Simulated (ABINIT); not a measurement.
**Geometry relaxation of Al (part 3 of 3)**

Continued. System: Al (P6₃/mmc, 2 atoms in the cell). Method: Kohn-Sham DFT of a periodic cell, LDA, PseudoDojo NC SR LDA v0.4.1 standard, no spin polarisation (ABINIT 10.8.3); cutoff 598.65 eV, 8×8×4 k-mesh, fermi-dirac of 0.05 eV. The structure derives from a Materials Project entry.

Geometry of the input (Å; fractional positions):
```
2.8125  0.0000  0.0000
-1.4062  2.4357  0.0000
0.0000  0.0000  4.8669
Al 0.3333  0.6667  0.2500
Al 0.6667  0.3333  0.7500
```

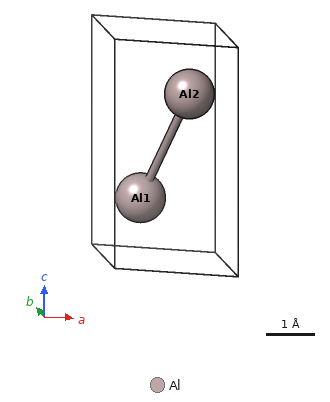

**Figure 1.** The geometry at step 3 of the log (ball-and-stick view of the cell of the calculation, seen slightly off an axis; atoms are numbered from 1 in the order of the input).

What the program printed, continued
```
 Cartesian coordinates (xcart) [bohr]
  6.13869392152017E-11  2.99035684345763E+00  2.30833309894138E+00
  2.58972499285468E+00  1.49517842172882E+00  6.92499929682413E+00
 Reduced coordinates (xred)
  3.33333333333333E-01  6.66666666666667E-01  2.50000000000000E-01
  6.66666666666667E-01  3.33333333333333E-01  7.50000000000000E-01
 Cartesian forces (fcart) [Ha/bohr]; max,rms= 9.33191E-28 5.38783E-28 (free atoms)
 -3.24919300144754E-30  1.87592245410803E-30 -9.33191219027881E-28
  3.24919300144754E-30 -1.87592245410802E-30  9.33191219027881E-28
 Gradient of E wrt nuclear positions in reduced coordinates (gred)
  1.68290326447149E-29 -1.68290326447149E-29  8.61646471409404E-27
 -1.68290326447149E-29  1.68290326447149E-29 -8.61646471409404E-27
 Scale of Primitive Cell (acell) [bohr]
  5.17944998564797E+00  5.17944998558838E+00  9.23333239576551E+00
 Real space primitive translations (rprimd) [bohr]
  5.17944998564797E+00  0.00000000000000E+00  0.00000000000000E+00
 -2.58972499273190E+00  4.48553526518644E+00  0.00000000000000E+00
  0.00000000000000E+00  0.00000000000000E+00  9.23333239576551E+00
 Unitary Cell Volume (ucvol) [Bohr^3]=  2.14514369600372E+02
 Angles (23,13,12)= [degrees]
  9.00000000000000E+01  9.00000000000000E+01  1.19999999999204E+02
 Lengths [Bohr]
  5.17944998564797E+00  5.17944998558838E+00  9.23333239576551E+00
 Stress tensor in cartesian coordinates (strten) [Ha/bohr^3]
 -1.60091120372899E-06 -3.04202929293597E-15  0.00000000000000E+00
 -3.04202929293597E-15 -1.60091120269564E-06  0.00000000000000E+00
  0.00000000000000E+00  0.00000000000000E+00 -1.05028166235252E-05
 Total energy (etotal) [Ha]= -4.72115897984577E+00

 Difference of energy with previous step (new-old):
           Absolute (Ha)=-1.23953E-05
           Relative     =-2.62547E-06

--- Iteration: ( 6/50) Internal Cycle: (1/1)
--------------------------------------------------------------------------------

---SELF-CONSISTENT-FIELD CONVERGENCE--------------------------------------------

--- !BeginCycle
iteration_state: {dtset: 1, itime: 6, icycle: 1, }
solver: {iscf: 7, nstep: 80, nline: 4, wfoptalg: 0, }
tolerances: {tolvrs: 1.00E-12, }
...

     iter   Etot(hartree)      deltaE(h)  residm     vres2
 ETOT  1  -4.7211595469196    -4.721E+00 2.739E-08 1.056E-05
 ETOT  2  -4.7211595488636    -1.944E-09 5.402E-09 2.341E-07
 ETOT  3  -4.7211595489007    -3.711E-11 1.376E-09 1.047E-09
 ETOT  4  -4.7211595489009    -1.652E-13 1.976E-09 1.453E-12
 ETOT  5  -4.7211595489008     5.684E-14 5.939E-10 7.362E-15

 At SCF step    5       vres2   =  7.36E-15 < tolvrs=  1.00E-12 =>converged.

 Cartesian components of stress tensor (hartree/bohr^3)
  sigma(1 1)= -1.43876028E-06  sigma(3 2)=  0.00000000E+00
  sigma(2 2)= -1.43876027E-06  sigma(3 1)=  0.00000000E+00
  sigma(3 3)= -8.28381914E-06  sigma(2 1)= -3.04325567E-15

--- !ResultsGS
iteration_state: {dtset: 1, itime: 6, icycle: 1, }
comment   : Summary of ground state results
lattice_vectors:
- [  5.1796217,   0.0000000,   0.0000000, ]
- [ -2.5898109,   4.4856840,   0.0000000, ]
- [  0.0000000,   0.0000000,   9.2358409, ]
lattice_lengths: [   5.17962,    5.17962,    9.23584, ]
lattice_angles: [ 90.000,  90.000, 120.000, ] # degrees, (23, 13, 12)
lattice_volume:   2.1458688E+02
convergence: {deltae:  5.684E-14, res2:  7.362E-15, residm:  5.939E-10, diffor: null, }
etotal    :  -4.72115955E+00
entropy   :   0.00000000E+00
fermie    :   2.92390371E-01
cartesian_stress_tensor: # hartree/bohr^3
- [ -1.43876028E-06,  -3.04325567E-15,   0.00000000E+00, ]
- [ -3.04325567E-15,  -1.43876027E-06,   0.00000000E+00, ]
- [  0.00000000E+00,   0.00000000E+00,  -8.28381914E-06, ]
pressure_GPa:   1.0946E-01
xred      :
- [  3.3333E-01,   6.6667E-01,   2.5000E-01, Al]
- [  6.6667E-01,   3.3333E-01,   7.5000E-01, Al]
cartesian_forces: # hartree/bohr
- [ -1.05595271E-29,   4.07999605E-29,   9.32937758E-28, ]
- [  1.05595271E-29,  -4.07999605E-29,  -9.32937758E-28, ]
force_length_stats: {min:   9.33889181E-28, max:   9.33889181E-28, mean:   9.33889181E-28, }
...

 Integrated electronic density in atomic spheres:
 ------------------------------------------------
 Atom  Sphere_radius  Integrated_density
    1        2.00000          0.91768620
    2        2.00000          0.91768620

---OUTPUT-----------------------------------------------------------------------

 Cartesian coordinates (xcart) [bohr]
  6.13888636081337E-11  2.99045600304348E+00  2.30896022708728E+00
  2.58981086757505E+00  1.49522800152174E+00  6.92688068126185E+00
 Reduced coordinates (xred)
  3.33333333333333E-01  6.66666666666667E-01  2.50000000000000E-01
  6.66666666666667E-01  3.33333333333333E-01  7.50000000000000E-01
 Cartesian forces (fcart) [Ha/bohr]; max,rms= 9.32938E-28 5.39181E-28 (free atoms)
 -1.05595271030707E-29  4.07999604577554E-29  9.32937758412969E-28
  1.05595271030707E-29 -4.07999604577554E-29 -9.32937758412969E-28
 Gradient of E wrt nuclear positions in reduced coordinates (gred)
  5.46943560953235E-29 -2.10362908058936E-28 -8.61646471409404E-27
 -5.46943560953235E-29  2.10362908058936E-28  8.61646471409404E-27
 Scale of Primitive Cell (acell) [bohr]
  5.17962173508872E+00  5.17962173502913E+00  9.23584090834913E+00
 Real space primitive translations (rprimd) [bohr]
  5.17962173508872E+00  0.00000000000000E+00  0.00000000000000E+00
 -2.58981086745228E+00  4.48568400456522E+00  0.00000000000000E+00
  0.00000000000000E+00  0.00000000000000E+00  9.23584090834913E+00
 Unitary Cell Volume (ucvol) [Bohr^3]=  2.14586879484932E+02
 Angles (23,13,12)= [degrees]
  9.00000000000000E+01  9.00000000000000E+01  1.19999999999204E+02
 Lengths [Bohr]
  5.17962173508872E+00  5.17962173502913E+00  9.23584090834913E+00
 Stress tensor in cartesian coordinates (strten) [Ha/bohr^3]
 -1.43876027591355E-06 -3.04325567169422E-15  0.00000000000000E+00
 -3.04325567169422E-15 -1.43876027487974E-06  0.00000000000000E+00
  0.00000000000000E+00  0.00000000000000E+00 -8.28381914172604E-06
 Total energy (etotal) [Ha]= -4.72115954890080E+00

 Difference of energy with previous step (new-old):
           Absolute (Ha)=-5.69055E-07
           Relative     =-1.20533E-07

--- Iteration: ( 7/50) Internal Cycle: (1/1)
--------------------------------------------------------------------------------

---SELF-CONSISTENT-FIELD CONVERGENCE--------------------------------------------

--- !BeginCycle
iteration_state: {dtset: 1, itime: 7, icycle: 1, }
solver: {iscf: 7, nstep: 80, nline: 4, wfoptalg: 0, }
tolerances: {tolvrs: 1.00E-12, }
...

     iter   Etot(hartree)      deltaE(h)  residm     vres2
 ETOT  1  -4.7211605066879    -4.721E+00 1.418E-08 1.300E-04
 ETOT  2  -4.7211605288687    -2.218E-08 1.198E-09 3.198E-06
 ETOT  3  -4.7211605293334    -4.646E-10 4.697E-10 1.536E-08
 ETOT  4  -4.7211605293354    -2.017E-12 7.418E-10 2.088E-11
 ETOT  5  -4.7211605293354     2.842E-14 1.524E-10 1.119E-13

 At SCF step    5       vres2   =  1.12E-13 < tolvrs=  1.00E-12 =>converged.

 Cartesian components of stress tensor (hartree/bohr^3)
  sigma(1 1)= -1.12501913E-09  sigma(3 2)=  0.00000000E+00
  sigma(2 2)= -1.12501808E-09  sigma(3 1)=  0.00000000E+00
  sigma(3 3)= -3.59013919E-08  sigma(2 1)= -3.06392335E-15

--- !ResultsGS
iteration_state: {dtset: 1, itime: 7, icycle: 1, }
comment   : Summary of ground state results
lattice_vectors:
- [  5.1806957,   0.0000000,   0.0000000, ]
- [ -2.5903479,   4.4866141,   0.0000000, ]
- [  0.0000000,   0.0000000,   9.2453354, ]
lattice_lengths: [   5.18070,    5.18070,    9.24534, ]
lattice_angles: [ 90.000,  90.000, 120.000, ] # degrees, (23, 13, 12)
lattice_volume:   2.1489657E+02
convergence: {deltae:  2.842E-14, res2:  1.119E-13, residm:  1.524E-10, diffor: null, }
etotal    :  -4.72116053E+00
entropy   :   0.00000000E+00
fermie    :   2.91980455E-01
cartesian_stress_tensor: # hartree/bohr^3
- [ -1.12501913E-09,  -3.06392335E-15,   0.00000000E+00, ]
- [ -3.06392335E-15,  -1.12501808E-09,   0.00000000E+00, ]
- [  0.00000000E+00,   0.00000000E+00,  -3.59013919E-08, ]
pressure_GPa:   3.7415E-04
xred      :
- [  3.3333E-01,   6.6667E-01,   2.5000E-01, Al]
- [  6.6667E-01,   3.3333E-01,   7.5000E-01, Al]
cartesian_forces: # hartree/bohr
- [ -0.00000000E+00,   1.12528282E-29,  -0.00000000E+00, ]
- [ -0.00000000E+00,  -1.12528282E-29,  -0.00000000E+00, ]
force_length_stats: {min:   1.12528282E-29, max:   1.12528282E-29, mean:   1.12528282E-29, }
...

 Integrated electronic density in atomic spheres:
 ------------------------------------------------
 Atom  Sphere_radius  Integrated_density
    1        2.00000          0.91481499
    2        2.00000          0.91481499

---OUTPUT-----------------------------------------------------------------------

 Cartesian coordinates (xcart) [bohr]
  6.14018902647019E-11  2.99107607669815E+00  2.31133385159826E+00
  2.59034786711222E+00  1.49553803834907E+00  6.93400155479478E+00
 Reduced coordinates (xred)
  3.33333333333333E-01  6.66666666666667E-01  2.50000000000000E-01
  6.66666666666667E-01  3.33333333333333E-01  7.50000000000000E-01
 Cartesian forces (fcart) [Ha/bohr]; max,rms= 1.12528E-29 6.49682E-30 (free atoms)
 -0.00000000000000E+00  1.12528282218034E-29 -0.00000000000000E+00
 -0.00000000000000E+00 -1.12528282218034E-29 -0.00000000000000E+00
 Gradient of E wrt nuclear positions in reduced coordinates (gred)
 -0.00000000000000E+00 -5.04870979341447E-29 -0.00000000000000E+00
  0.00000000000000E+00  5.04870979341447E-29  0.00000000000000E+00
 Scale of Primitive Cell (acell) [bohr]
  5.18069573416304E+00  5.18069573410344E+00  9.24533540639303E+00
 Real space primitive translations (rprimd) [bohr]
  5.18069573416304E+00  0.00000000000000E+00  0.00000000000000E+00
 -2.59034786698942E+00  4.48661411504722E+00  0.00000000000000E+00
  0.00000000000000E+00  0.00000000000000E+00  9.24533540639303E+00
 Unitary Cell Volume (ucvol) [Bohr^3]=  2.14896566311864E+02
 Angles (23,13,12)= [degrees]
  9.00000000000000E+01  9.00000000000000E+01  1.19999999999204E+02
 Lengths [Bohr]
  5.18069573416304E+00  5.18069573410344E+00  9.24533540639303E+00
 Stress tensor in cartesian coordinates (strten) [Ha/bohr^3]
 -1.12501912560153E-09 -3.06392335399149E-15  0.00000000000000E+00
 -3.06392335399149E-15 -1.12501808468613E-09  0.00000000000000E+00
  0.00000000000000E+00  0.00000000000000E+00 -3.59013919018567E-08
 Total energy (etotal) [Ha]= -4.72116052933536E+00

 Difference of energy with previous step (new-old):
           Absolute (Ha)=-9.80435E-07
           Relative     =-2.07668E-07

 At Broyd/MD step   7, gradients are converged :
  max grad (force/stress) = 3.5901E-06 < tolmxf= 2.0000E-05 ha/bohr (free atoms)

================================================================================

 ----iterations are completed or convergence reached----

 Mean square residual over all n,k,spin=   11.772E-13; max=  15.236E-11
 reduced coordinates (array xred) for    2 atoms
       0.333333333333      0.666666666667      0.250000000000
       0.666666666667      0.333333333333      0.750000000000
 rms dE/dt=  4.1223E-29; max dE/dt=  0.0000E+00; dE/dt below (all hartree)
    1       0.000000000000     -0.000000000000      0.000000000000
    2       0.000000000000      0.000000000000      0.000000000000

 cartesian coordinates (angstrom) at end:
    1      0.00000000003249     1.58280929479202     1.22310520022469
    2      1.37075305865704     0.79140464739601     3.66931560067406

 cartesian forces (hartree/bohr) at end:
    1     -0.00000000000000     0.00000000000000    -0.00000000000000
    2     -0.00000000000000    -0.00000000000000    -0.00000000000000
 frms,max,avg= 6.4968234E-30 1.1252828E-29   0.000E+00  0.000E+00  0.000E+00 h/b

 cartesian forces (eV/Angstrom) at end:
    1     -0.00000000000000     0.00000000000000    -0.00000000000000
    2     -0.00000000000000    -0.00000000000000    -0.00000000000000
 frms,max,avg= 3.3408009E-28 5.7864369E-28   0.000E+00  0.000E+00  0.000E+00 e/A
 length scales=  5.180695734163  5.180695734103  9.245335406393 bohr
              =  2.741506117282  2.741506117250  4.892420800899 angstroms
 Fermi (or HOMO) energy (hartree) =   0.29198   Average Vxc (hartree)=  -0.36969
 Eigenvalues (hartree) for nkpt=  30  k points:
 kpt#   1, nband=  7, wtk=  0.00391, kpt=  0.0000  0.0000  0.0000 (reduced coord)
  -0.12589    0.08841    0.10346    0.68638    0.72209    0.74021    0.74021
      occupation numbers for kpt#   1
   2.00000    2.00000    2.00000    0.00000    0.00000    0.00000    0.00000
 prteigrs : prtvol=0 or 1, do not print more k-points.

--- !EnergyTerms
iteration_state     : {dtset: 1, itime: 7, icycle: 1, }
comment             : Components of total free energy in Hartree
kinetic             :  1.76252255199038E+00
hartree             :  8.94429364697429E-03
xc                  : -2.24408796910386E+00
Ewald energy        : -5.46114683134922E+00
psp_core            :  3.20744872245728E-02
local_psp           :  3.23977254546754E-01
non_local_psp       :  8.56892547846366E-01
internal            : -4.72082366519803E+00
'-kT*entropy'       : -3.36864137334393E-04
total_energy        : -4.72116052933536E+00
total_energy_eV     : -1.28469322693025E+02
band_energy         :  7.56202540000613E-01
...

 Cartesian components of stress tensor (hartree/bohr^3)
  sigma(1 1)= -1.12501913E-09  sigma(3 2)=  0.00000000E+00
  sigma(2 2)= -1.12501808E-09  sigma(3 1)=  0.00000000E+00
  sigma(3 3)= -3.59013919E-08  sigma(2 1)= -3.06392335E-15

-Cartesian components of stress tensor (GPa)         [Pressure=  3.7415E-04 GPa]
- sigma(1 1)= -3.30992054E-05  sigma(3 2)=  0.00000000E+00
- sigma(2 2)= -3.30991748E-05  sigma(3 1)=  0.00000000E+00
- sigma(3 3)= -1.05625542E-03  sigma(2 1)= -9.01437373E-11

== END DATASET(S) ==============================================================
================================================================================

 -outvars: echo values of variables after computation  --------
            acell      5.1806957342E+00  5.1806957341E+00  9.2453354064E+00 Bohr
           etotal     -4.7211605293E+00
            fcart     -0.0000000000E+00  1.1252828222E-29 -0.0000000000E+00
                      -0.0000000000E+00 -1.1252828222E-29 -0.0000000000E+00
            rprim      1.0000000000E+00  0.0000000000E+00  0.0000000000E+00
                      -4.9999999999E-01  8.6602540379E-01  0.0000000000E+00
                       0.0000000000E+00  0.0000000000E+00  1.0000000000E+00
           strten     -1.1250191256E-09 -1.1250180847E-09 -3.5901391902E-08
                       0.0000000000E+00  0.0000000000E+00 -3.0639233540E-15
           xangst      3.2492481012E-11  1.5828092948E+00  1.2231052002E+00
                       1.3707530587E+00  7.9140464740E-01  3.6693156007E+00
             xred      3.3333333333E-01  6.6666666667E-01  2.5000000000E-01
                       6.6666666667E-01  3.3333333333E-01  7.5000000000E-01
 Calculation completed.
```

Trajectory as extended XYZ (Å, eV, eV/Å), 7 frames, from step=0 to step=6
```
2
Lattice="2.8125 0.0000 0.0000 -1.4062 2.4357 0.0000 0.0000 0.0000 4.8669" Properties=species:S:1:pos:R:3:forces:R:3 step=0 energy=-128.43552
Al    0.0000    1.6238    1.2167    0.0000   0.0000   0.0000
Al    1.4062    0.8119    3.6501    0.0000   0.0000   0.0000
2
Lattice="2.7972 0.0000 0.0000 -1.3986 2.4225 0.0000 0.0000 0.0000 4.8660" Properties=species:S:1:pos:R:3:forces:R:3 step=1 energy=-128.44684
Al    0.0000    1.6150    1.2165    0.0000   0.0000   0.0000
Al    1.3986    0.8075    3.6495    0.0000   0.0000   0.0000
2
Lattice="2.6699 0.0000 0.0000 -1.3349 2.3122 0.0000 0.0000 0.0000 4.8996" Properties=species:S:1:pos:R:3:forces:R:3 step=2 energy=-128.42682
Al    0.0000    1.5414    1.2249    0.0000   0.0000   0.0000
Al    1.3349    0.7707    3.6747    0.0000   0.0000   0.0000
2
Lattice="2.7471 0.0000 0.0000 -1.3736 2.3791 0.0000 0.0000 0.0000 4.8823" Properties=species:S:1:pos:R:3:forces:R:3 step=3 energy=-128.46894
Al    0.0000    1.5860    1.2206    0.0000   0.0000   0.0000
Al    1.3736    0.7930    3.6617    0.0000   0.0000   0.0000
2
Lattice="2.7408 0.0000 0.0000 -1.3704 2.3736 0.0000 0.0000 0.0000 4.8861" Properties=species:S:1:pos:R:3:forces:R:3 step=4 energy=-128.46928
Al    0.0000    1.5824    1.2215    0.0000   0.0000   0.0000
Al    1.3704    0.7912    3.6646    0.0000   0.0000   0.0000
2
Lattice="2.7409 0.0000 0.0000 -1.3705 2.3737 0.0000 0.0000 0.0000 4.8874" Properties=species:S:1:pos:R:3:forces:R:3 step=5 energy=-128.46930
Al    0.0000    1.5825    1.2218    0.0000   0.0000   0.0000
Al    1.3705    0.7912    3.6655    0.0000   0.0000   0.0000
2
Lattice="2.7415 0.0000 0.0000 -1.3708 2.3742 0.0000 0.0000 0.0000 4.8924" Properties=species:S:1:pos:R:3:forces:R:3 step=6 energy=-128.46932
Al    0.0000    1.5828    1.2231    0.0000   0.0000   0.0000
Al    1.3708    0.7914    3.6693    0.0000   0.0000   0.0000
```

Results in brief

| quantity | value |
| --- | --- |
| outcome | converged |
| space group (tolerance 0.01 Å) | P6₃/mmc (194) |
| electrons treated | 6 |
| free energy | −128.4693 eV |
| gap on the k-point mesh | none (metallic) |
| pressure | 0.00 GPa |
| final volume | 31.84 Å³ |
| largest force (length of the vector) at the end | under 0.001 eV/Å |
| final cell | a = 2.742 Å, b = 2.742 Å, c = 4.892 Å, α = 90.00°, β = 90.00°, γ = 120.00° |
| hardware | 4 threads of Arm Neoverse V1, 24 GiB of memory available, shared host |
